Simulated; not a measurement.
Nudged elastic band, with input and output: Zn15Se16 (charge −2) (part 3 of 3)

Zn15Se16 (defect cell, 31 atoms in the cell, total charge −2); DFT PBEsol, scalar-relativistic, plane waves, PAW, no spin polarisation; cutoff 420 eV, 2×2×2 k-mesh, Gaussian smearing of 0.02 eV. The structure derives from a Materials Project entry. It belongs to a series of runs on one base structure; here: climbing-image band for the jump of Zn by 3.85 A.

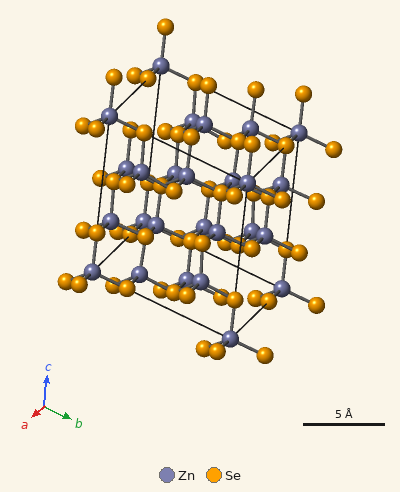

Figure 1. The structure as given in the input (ball-and-stick view of the cell of the calculation, seen slightly off an axis; bonded neighbours outside the cell are drawn too).

**Output, continued**
```
--- NEB band (7 images, 9 band iterations, 418 SCF iterations) ---
  forward barrier  = 1.261467 eV
  backward barrier = 1.261467 eV
  lagrangian_above_aufbau_ev (what the smearing adds, to first order; not taken off the barriers): saddle image +0.000000 eV, end points +0.000000 and +0.000000 eV
  climbing image's point = of an order that was not read
  energies are F+E_penalty+E_count in eV, relative to image 0
  image     s (Å)  Δ vs image 0  max|band force component| (eV/Å)
      0    0.0000      0.000000                                 —
      1    0.7698      0.338550                          8.433e-3
      2    1.5397      0.957482                          4.165e-2
  *   3    2.3096      1.261467                          2.701e-2
      4    3.0796      0.957483                          4.165e-2
      5    3.8495      0.338550                          8.430e-3
      6    4.6193     -0.000000                                 —
  climbing-image geometry (image 3):
  cell:  # Å, volume = 715.0501 Å³
    - [-5.6332473954, 5.6332473954, -5.6332473954]
    - [5.6332473954, 5.6332473954, 5.6332473954]
    - [5.6332473954, -5.6332473954, -5.6332473954]
  atoms:
    - { symbol: Zn, position: [0.06714751261676374, 0.3171472824431561, 0.4999998801760016] }
    - { symbol: Zn, position: [0.5135200160252068, 0.25156032327623173, 0.2657798632501412] }
    - { symbol: Zn, position: [0.7630953287494839, 0.752318605898958, 0.5000000358560442] }
    - { symbol: Zn, position: [0.256956207545374, 0.5069562283530643, 0.2458526547432813] }
    - { symbol: Zn, position: [0.5023190600162375, 0.013095540292506138, 0.5000000517034762] }
    - { symbol: Zn, position: [0.001560339725298343, 0.7635198736250677, 0.2657796727055283] }
    - { symbol: Zn, position: [0.7519861236931107, 0.2573536286930014, 0.012906663185538042] }
    - { symbol: Zn, position: [0.4944463546379656, 0.48907915518140216, -0.012906955335940027] }
    - { symbol: Zn, position: [0.7367438624000139, -0.013255941888245415, 0.2374772582402943] }
    - { symbol: Zn, position: [-0.0007332194654171009, 0.24926687458965868, 0.762522856269152] }
    - { symbol: Zn, position: [0.2390794005796394, 0.7444468242195033, -0.012906683964324345] }
    - { symbol: Zn, position: [0.007353546412585443, 0.0019860806852707233, 0.012906912368058219] }
    - { symbol: Zn, position: [0.747740261954107, 0.48578069612459307, 0.7342203806318409] }
    - { symbol: Zn, position: [0.5111032954900905, 0.7611034116820403, 0.7541471302759346] }
    - { symbol: Zn, position: [0.23578056460435926, -0.0022600317456317742, 0.7342201870774792] }
    - { symbol: Se, position: [0.2384940563766615, 0.2514671798991879, 0.7329583275665039] }
    - { symbol: Se, position: [0.0014676342041136103, 0.4884944692858393, 0.7329586942560359] }
    - { symbol: Se, position: [0.48405173251965894, 0.2523348308345787, 0.5000001623839713] }
    - { symbol: Se, position: [0.7609471979219034, 0.753178372463394, 0.7545041769519933] }
    - { symbol: Se, position: [0.2744169689027997, 0.5244168773090212, 0.4999998915955038] }
    - { symbol: Se, position: [0.5031783498411054, 0.010947311735122561, 0.754503963433379] }
    - { symbol: Se, position: [0.002334632197701858, 0.734051545576633, 0.49999984052936985] }
    - { symbol: Se, position: [0.7685090129032757, 0.2555358252749958, 0.2670412580574181] }
    - { symbol: Se, position: [0.5064431540215606, 0.4986741371913343, 0.24549588755762403] }
    - { symbol: Se, position: [0.7478052738062171, -0.002195021208835135, 0.5000000780544365] }
    - { symbol: Se, position: [0.0006908506466535291, 0.2506907371273372, 0.009008302210435581] }
    - { symbol: Se, position: [0.24867446266254017, 0.756443388425529, 0.24549612889427308] }
    - { symbol: Se, position: [0.005535659695647857, 0.018509011943174544, 0.2670415727209061] }
    - { symbol: Se, position: [0.7563347130852671, 0.5063350654675158, -2.3829653639229065e-8] }
    - { symbol: Se, position: [0.49168257524594217, 0.7416825872400812, -0.009008267425187427] }
    - { symbol: Se, position: [0.25633507098413366, 0.006335130004515521, 9.986048621346555e-8] }
```

**The last band as extended XYZ (Å, eV, eV/Å)**
```
31
Lattice="-5.6332 5.6332 -5.6332 5.6332 5.6332 5.6332 5.6332 -5.6332 -5.6332" Properties=species:S:1:pos:R:3:forces:R:3 image=0 energy=-136006.19710
Zn    2.8640    0.0818   -2.7693   -0.0087   0.0056  -0.0087
Zn   -0.0818    2.8640   -2.8640   -0.0056  -0.0087   0.0087
Zn    2.7693    5.7150   -2.8640    0.0087   0.0056   0.0087
Zn    2.8640    2.7693   -0.0818   -0.0087   0.0087  -0.0056
Zn    0.0000    0.0000   -5.6332    0.0000   0.0000   0.0000
Zn    5.7150    2.7693    2.7693    0.0056   0.0087   0.0087
Zn   -2.7693    5.5515   -2.8640   -0.0087  -0.0056   0.0087
Zn    0.0000    5.6332    0.0000    0.0000   0.0000   0.0000
Zn   -2.7693    2.8640   -5.5515   -0.0087  -0.0087   0.0056
Zn    5.7150   -2.7693   -2.7693    0.0056  -0.0087  -0.0087
Zn    2.7693    5.5515    2.8640    0.0087  -0.0056  -0.0087
Zn    0.0000    0.0000    0.0000    0.0000   0.0000   0.0000
Zn    2.7693    2.8640   -5.7150    0.0087  -0.0087  -0.0056
Zn    5.5515    2.7693   -2.7693   -0.0056   0.0087  -0.0087
Zn    2.7693   -2.8640   -5.5515    0.0087   0.0087   0.0056
Se    4.2270   -1.4063   -4.2091   -0.0076  -0.0076  -0.0082
Se    6.9543   -1.3210   -1.3210   -0.0050   0.0050   0.0050
Se    1.4063    1.4241   -4.2270    0.0076  -0.0082   0.0076
Se    4.2091    4.2270   -4.2270    0.0082  -0.0076   0.0076
Se    4.3122    1.3210   -1.3210    0.0050  -0.0050   0.0050
Se    1.4063   -1.4241   -7.0395    0.0076   0.0082  -0.0076
Se    6.9543    1.3210    1.3210   -0.0050  -0.0050  -0.0050
Se   -1.3210    4.3122   -4.3122    0.0050   0.0050  -0.0050
Se    1.4063    4.2270   -1.4241    0.0076  -0.0076   0.0082
Se   -1.4063    1.4241   -7.0395   -0.0076  -0.0082  -0.0076
Se    1.4241    1.4063    1.4063   -0.0082   0.0076   0.0076
Se    4.2270    4.2091    1.4063   -0.0076   0.0082   0.0076
Se    1.4241   -1.4063   -1.4063   -0.0082  -0.0076  -0.0076
Se   -1.4063    7.0395   -1.4241   -0.0076   0.0076   0.0082
Se    1.4063    7.0395    1.4241    0.0076   0.0076  -0.0082
Se   -1.4241    1.4063   -1.4063    0.0082   0.0076  -0.0076
31
Lattice="-5.6332 5.6332 -5.6332 5.6332 5.6332 5.6332 5.6332 -5.6332 -5.6332" Properties=species:S:1:pos:R:3:forces:R:3 image=1 energy=-136005.85855
Zn    3.2655   -0.1730   -2.3678   -0.4855   0.3273  -0.4855
Zn   -0.0353    2.8198   -2.9529    0.0004   0.0015   0.0490
Zn    2.7667    5.7166   -2.8666    0.0201   0.0002   0.0201
Zn    2.8098    2.8727   -0.0527    0.0471  -0.0379  -0.0340
Zn    0.0546    0.0649   -5.5787    0.0154  -0.0207   0.0154
Zn    5.7163    2.7871    2.7426   -0.0162   0.0003   0.0051
Zn   -2.7223    5.5595   -2.8778    0.0032  -0.0235   0.0090
Zn   -0.0477    5.6539   -0.0100    0.0425   0.0077  -0.0028
Zn   -2.7999    2.7848   -5.5254    0.0487   0.0311   0.0260
Zn    5.7411   -2.8484   -2.7999    0.0260   0.0311   0.0487
Zn    2.7554    5.5595    2.9110    0.0090  -0.0235   0.0032
Zn   -0.0100    0.0207   -0.0477   -0.0028   0.0077   0.0425
Zn    2.6803    2.8198   -5.6686    0.0490   0.0015   0.0004
Zn    5.5805    2.8727   -2.8234   -0.0340  -0.0379   0.0471
Zn    2.7426   -2.8461   -5.5502    0.0051   0.0003  -0.0162
Se    4.2569   -1.4399   -4.1869    0.0349  -0.0273  -0.0477
Se    6.9157   -1.3563   -1.3344    0.0380   0.0028   0.0460
Se    1.5224    1.3310   -4.1108    0.0296  -0.0132   0.0296
Se    4.1889    4.2542   -4.2762    0.0085  -0.0165   0.0325
Se    4.4130    1.5120   -1.2203    0.0367  -0.1269   0.0367
Se    1.4280   -1.3688   -7.0403    0.0002  -0.0133   0.0075
Se    6.9485    1.3195    1.3153    0.0222  -0.0029   0.0222
Se   -1.3344    4.2769   -4.3508    0.0460   0.0028   0.0380
Se    1.3571    4.2542   -1.4444    0.0325  -0.0165   0.0085
Se   -1.4011    1.4003   -7.0344    0.0226   0.0062   0.0226
Se    1.4502    1.3800    1.3690    0.0010   0.0120   0.0259
Se    4.2262    4.2645    1.4280    0.0075  -0.0133   0.0002
Se    1.4463   -1.4399   -1.3764   -0.0477  -0.0273   0.0349
Se   -1.4199    7.0834   -1.4292    0.0103  -0.0221   0.0038
Se    1.3690    7.0133    1.4502    0.0259   0.0120   0.0010
Se   -1.4292    1.4502   -1.4199    0.0037  -0.0221   0.0103
31
Lattice="-5.6332 5.6332 -5.6332 5.6332 5.6332 5.6332 5.6332 -5.6332 -5.6332" Properties=species:S:1:pos:R:3:forces:R:3 image=2 energy=-136005.23962
Zn    3.7422   -0.4878   -1.8910   -0.4332   0.1952  -0.4332
Zn   -0.0170    2.8204   -2.9851   -0.0111   0.0039   0.0160
Zn    2.7621    5.7168   -2.8711    0.0107  -0.0065   0.0107
Zn    2.7813    2.9072   -0.0132    0.0113  -0.0072  -0.0320
Zn    0.0582    0.0874   -5.5751    0.0235  -0.0004   0.0235
Zn    5.7456    2.7927    2.7515   -0.0220  -0.0006  -0.0104
Zn   -2.7100    5.5802   -2.8692    0.0051  -0.0247   0.0050
Zn   -0.0725    5.6473    0.0099    0.0475   0.0257   0.0014
Zn   -2.8362    2.7538   -5.5300    0.0610   0.0260   0.0448
Zn    5.7365   -2.8795   -2.8362    0.0448   0.0260   0.0610
Zn    2.7640    5.5802    2.9232    0.0050  -0.0247   0.0051
Zn    0.0099    0.0140   -0.0725    0.0014   0.0257   0.0475
Zn    2.6482    2.8204   -5.6503    0.0160   0.0039  -0.0111
Zn    5.6200    2.9072   -2.8519   -0.0320  -0.0072   0.0113
Zn    2.7515   -2.8405   -5.5209   -0.0104  -0.0006  -0.0220
Se    4.2387   -1.4141   -4.1267    0.0474  -0.0481  -0.0614
Se    6.8925   -1.3575   -1.3633    0.0181   0.0099   0.0314
Se    1.5097    1.3402   -4.1235    0.0098  -0.0001   0.0098
Se    4.1948    4.2673   -4.2942   -0.0072  -0.0115   0.0088
Se    4.3956    1.6364   -1.2376    0.1706  -0.0841   0.1706
Se    1.4504   -1.3561   -7.0312   -0.0080  -0.0014   0.0033
Se    6.9434    1.3165    1.3102    0.0216  -0.0367   0.0216
Se   -1.3633    4.2758   -4.3740    0.0314   0.0099   0.0181
Se    1.3390    4.2673   -1.4384    0.0088  -0.0115  -0.0072
Se   -1.4089    1.3925   -7.0421    0.0132   0.0144   0.0132
Se    1.4577    1.3695    1.3623    0.0094  -0.0128   0.0266
Se    4.2353    4.2771    1.4504    0.0033  -0.0014  -0.0080
Se    1.5065   -1.4141   -1.3945   -0.0614  -0.0481   0.0474
Se   -1.4143    7.1044   -1.4188    0.0008  -0.0002  -0.0021
Se    1.3623    7.0028    1.4577    0.0266  -0.0128   0.0094
Se   -1.4188    1.4712   -1.4143   -0.0021  -0.0002   0.0008
31
Lattice="-5.6332 5.6332 -5.6332 5.6332 5.6332 5.6332 5.6332 -5.6332 -5.6332" Properties=species:S:1:pos:R:3:forces:R:3 image=3 energy=-136004.93563
Zn    4.2249   -0.6518   -1.4083    0.0000  -0.0085   0.0000
Zn    0.0215    2.8127   -2.9729   -0.0106   0.0129   0.0053
Zn    2.7559    5.7201   -2.8773   -0.0156  -0.0076  -0.0156
Zn    2.7933    2.9184    0.0234    0.0049   0.0204  -0.0049
Zn    0.0607    0.0868   -5.5725    0.0156  -0.0076   0.0156
Zn    5.7895    2.8127    2.7951   -0.0053   0.0129   0.0106
Zn   -2.7137    5.6132   -2.8591   -0.0132   0.0035  -0.0128
Zn   -0.1029    5.6132    0.0425    0.0132   0.0035   0.0128
Zn   -2.8872    2.7378   -5.5627    0.0078   0.0167  -0.0078
Zn    5.7038   -2.8954   -2.8872   -0.0078   0.0167   0.0078
Zn    2.7742    5.6132    2.9196   -0.0128   0.0035  -0.0132
Zn    0.0425   -0.0201   -0.1029    0.0128   0.0035   0.0132
Zn    2.6604    2.8127   -5.6117    0.0053   0.0129  -0.0106
Zn    5.6566    2.9184   -2.8400   -0.0049   0.0205   0.0049
Zn    2.7951   -2.8206   -5.4770    0.0106   0.0129  -0.0053
Se    4.2020   -1.3689   -4.0559    0.0008  -0.0090  -0.0028
Se    6.8725   -1.3689   -1.3854    0.0028  -0.0090  -0.0008
Se    1.5113    1.3316   -4.1219   -0.0036  -0.0270  -0.0036
Se    4.2065    4.2791   -4.2941   -0.0071  -0.0028  -0.0077
Se    4.2249    1.6834   -1.4083    0.0000  -0.0032   0.0000
Se    1.4774   -1.3541   -7.0232    0.0077  -0.0028   0.0071
Se    6.9386    1.3316    1.3053    0.0036  -0.0270   0.0036
Se   -1.3854    4.2644   -4.3940   -0.0008  -0.0090   0.0028
Se    1.3392    4.2791   -1.4267   -0.0077  -0.0028  -0.0071
Se   -1.4083    1.3836   -7.0416    0.0000   0.0178   0.0000
Se    1.4591    1.3653    1.3576   -0.0022  -0.0253   0.0022
Se    4.2433    4.2791    1.4774    0.0071  -0.0028   0.0077
Se    1.5774   -1.3689   -1.4312   -0.0028  -0.0090   0.0008
Se   -1.4083    7.1129   -1.4083    0.0000   0.0106   0.0000
Se    1.3576    6.9986    1.4591    0.0022  -0.0253  -0.0022
Se   -1.4083    1.4797   -1.4083    0.0000   0.0106   0.0000
31
Lattice="-5.6332 5.6332 -5.6332 5.6332 5.6332 5.6332 5.6332 -5.6332 -5.6332" Properties=species:S:1:pos:R:3:forces:R:3 image=4 energy=-136005.23961
Zn    4.7076   -0.4878   -0.9256    0.4332   0.1952   0.4332
Zn    0.0651    2.7927   -2.9289    0.0104  -0.0006   0.0220
Zn    2.7585    5.7207   -2.8748   -0.0235  -0.0004  -0.0235
Zn    2.8299    2.9072    0.0353    0.0320  -0.0072  -0.0113
Zn    0.0545    0.0836   -5.5787   -0.0107  -0.0065  -0.0107
Zn    5.8017    2.8204    2.8336   -0.0160   0.0039   0.0111
Zn   -2.7441    5.6473   -2.8265   -0.0475   0.0257  -0.0014
Zn   -0.1066    5.5802    0.0526   -0.0051  -0.0247  -0.0050
Zn   -2.9198    2.7538   -5.6136   -0.0448   0.0260  -0.0610
Zn    5.6529   -2.8795   -2.9198   -0.0610   0.0260  -0.0448
Zn    2.8067    5.6473    2.8891   -0.0014   0.0257  -0.0475
Zn    0.0526   -0.0530   -0.1066   -0.0050  -0.0247  -0.0051
Zn    2.7043    2.7927   -5.5682    0.0220  -0.0006   0.0104
Zn    5.6685    2.9072   -2.8034   -0.0113  -0.0072   0.0320
Zn    2.8336   -2.8129   -5.4648    0.0111   0.0039  -0.0160
Se    4.1799   -1.3575   -4.0759   -0.0314   0.0099  -0.0181
Se    6.9434   -1.4141   -1.4221    0.0614  -0.0481  -0.0474
Se    1.5065    1.3165   -4.1268   -0.0216  -0.0367  -0.0216
Se    4.2146    4.2771   -4.2670   -0.0033  -0.0014   0.0080
Se    4.0542    1.6364   -1.5790   -0.1706  -0.0841  -0.1706
Se    1.4776   -1.3660   -7.0115   -0.0088  -0.0115   0.0072
Se    6.9401    1.3402    1.3069   -0.0098  -0.0001  -0.0098
Se   -1.4221    4.2192   -4.3231   -0.0474  -0.0481   0.0614
Se    1.3662    4.2771   -1.4187    0.0080  -0.0014  -0.0033
Se   -1.4078    1.3925   -7.0410   -0.0132   0.0144  -0.0132
Se    1.4543    1.3695    1.3589   -0.0266  -0.0128  -0.0094
Se    4.2550    4.2673    1.4776    0.0072  -0.0115  -0.0088
Se    1.5573   -1.3575   -1.4534   -0.0181   0.0099  -0.0314
Se   -1.4023    7.1044   -1.3978   -0.0008  -0.0002   0.0021
Se    1.3589    7.0028    1.4543   -0.0094  -0.0128  -0.0266
Se   -1.3978    1.4712   -1.4023    0.0021  -0.0002  -0.0008
31
Lattice="-5.6332 5.6332 -5.6332 5.6332 5.6332 5.6332 5.6332 -5.6332 -5.6332" Properties=species:S:1:pos:R:3:forces:R:3 image=5 energy=-136005.85855
Zn    5.1844   -0.1730   -0.4489    0.4855   0.3273   0.4855
Zn    0.0740    2.7871   -2.8997   -0.0051   0.0003   0.0162
Zn    2.7621    5.6982   -2.8712   -0.0154  -0.0207  -0.0154
Zn    2.8694    2.8727    0.0068    0.0340  -0.0379  -0.0471
Zn    0.0500    0.0834   -5.5833   -0.0201   0.0002  -0.0201
Zn    5.7695    2.8198    2.8520   -0.0490   0.0015  -0.0004
Zn   -2.7690    5.6539   -2.8066   -0.0425   0.0077   0.0028
Zn   -0.0943    5.5595    0.0612   -0.0032  -0.0235  -0.0090
Zn   -2.9245    2.7848   -5.6500   -0.0260   0.0311  -0.0487
Zn    5.6165   -2.8484   -2.9245   -0.0487   0.0311  -0.0260
Zn    2.8266    5.6539    2.8643    0.0028   0.0077  -0.0425
Zn    0.0612   -0.0738   -0.0943   -0.0090  -0.0235  -0.0032
Zn    2.7335    2.7871   -5.5593    0.0162   0.0003  -0.0051
Zn    5.6400    2.8727   -2.7639   -0.0471  -0.0379   0.0340
Zn    2.8520   -2.8135   -5.4970   -0.0004   0.0015  -0.0490
Se    4.1510   -1.3563   -4.0991   -0.0460   0.0028  -0.0380
Se    7.0035   -1.4399   -1.4402    0.0477  -0.0273  -0.0349
Se    1.5013    1.3195   -4.1319   -0.0222  -0.0029  -0.0222
Se    4.2237    4.2645   -4.2446   -0.0075  -0.0133  -0.0002
Se    4.0369    1.5120   -1.5963   -0.0367  -0.1269  -0.0367
Se    1.4596   -1.3790   -7.0055   -0.0325  -0.0165  -0.0085
Se    6.9274    1.3310    1.2942   -0.0296  -0.0132  -0.0296
Se   -1.4402    4.1933   -4.2630   -0.0349  -0.0273   0.0477
Se    1.3887    4.2645   -1.4095   -0.0002  -0.0133  -0.0075
Se   -1.4155    1.4003   -7.0488   -0.0226   0.0062  -0.0226
Se    1.4476    1.3800    1.3664   -0.0259   0.0120  -0.0010
Se    4.2610    4.2542    1.4596   -0.0085  -0.0165  -0.0325
Se    1.5342   -1.3563   -1.4822   -0.0380   0.0028  -0.0460
Se   -1.3968    7.0834   -1.3874   -0.0103  -0.0221  -0.0037
Se    1.3664    7.0133    1.4476   -0.0010   0.0120  -0.0259
Se   -1.3874    1.4502   -1.3968   -0.0038  -0.0221  -0.0103
31
Lattice="-5.6332 5.6332 -5.6332 5.6332 5.6332 5.6332 5.6332 -5.6332 -5.6332" Properties=species:S:1:pos:R:3:forces:R:3 image=6 energy=-136006.19710
Zn    5.5859    0.0818   -0.0474    0.0087   0.0056   0.0087
Zn    0.0474    2.7693   -2.8984   -0.0087   0.0087  -0.0056
Zn    2.8166    5.6332   -2.8166    0.0000   0.0000   0.0000
Zn    2.8984    2.7693   -0.0474    0.0056   0.0087   0.0087
Zn    0.0474    0.0818   -5.5859   -0.0087   0.0056  -0.0087
Zn    5.6806    2.8640    2.8984   -0.0087  -0.0087   0.0056
Zn   -2.8166    5.6332   -2.8166    0.0000   0.0000   0.0000
Zn   -0.0474    5.5515    0.0474    0.0087  -0.0056  -0.0087
Zn   -2.8984    2.8640   -5.6806   -0.0056  -0.0087   0.0087
Zn    5.5859   -2.7693   -2.8984    0.0087  -0.0087  -0.0056
Zn    2.8166    5.6332    2.8166    0.0000   0.0000   0.0000
Zn    0.0474   -0.0818   -0.0474   -0.0087  -0.0056   0.0087
Zn    2.7349    2.7693   -5.5859   -0.0056   0.0087  -0.0087
Zn    5.5859    2.7693   -2.7349    0.0087   0.0087   0.0056
Zn    2.8984   -2.7693   -5.5859    0.0056  -0.0087  -0.0087
Se    4.1377   -1.3210   -4.1377   -0.0050   0.0050   0.0050
Se    7.0257   -1.4063   -1.4103    0.0082  -0.0076   0.0076
Se    1.4956    1.3210   -4.1377    0.0050  -0.0050   0.0050
Se    4.2229    4.2091   -4.2229    0.0076   0.0082  -0.0076
Se    4.1377    1.3210   -1.4956   -0.0050  -0.0050  -0.0050
Se    1.4103   -1.4063   -7.0257   -0.0076  -0.0076  -0.0082
Se    7.0436    1.4241    1.4103   -0.0076  -0.0082  -0.0076
Se   -1.4103    4.2270   -4.2408    0.0076  -0.0076   0.0082
Se    1.4103    4.2091   -1.4103   -0.0076   0.0082   0.0076
Se   -1.4103    1.4241   -7.0436    0.0076  -0.0082   0.0076
Se    1.4103    1.4063    1.3925   -0.0076   0.0076   0.0082
Se    4.2408    4.2270    1.4103   -0.0082  -0.0076  -0.0076
Se    1.4956   -1.3210   -1.4956    0.0050   0.0050  -0.0050
Se   -1.4103    7.0395   -1.3925    0.0076   0.0076  -0.0082
Se    1.3925    7.0395    1.4103    0.0082   0.0076  -0.0076
Se   -1.3925    1.4063   -1.4103   -0.0082   0.0076   0.0076
```

**Results in brief**

```json
{"quantity": "outcome", "value": "converged"}
{"quantity": "highest image above the start", "value": "1.262 eV"}
{"quantity": "highest image above the end", "value": "1.262 eV"}
{"quantity": "electrons treated", "value": "438"}
{"quantity": "wall time", "value": "28 min (CPU time 2.4 h)"}
{"quantity": "peak memory", "value": "7.8 GiB"}
```

**Notes**

Whether the highest image is a saddle point, and of what order, was not checked.

Hardware: 8 threads of Intel Xeon Platinum 8259CL (Skylake/Cascade Lake). The host was shared with other jobs. The program was a development build.
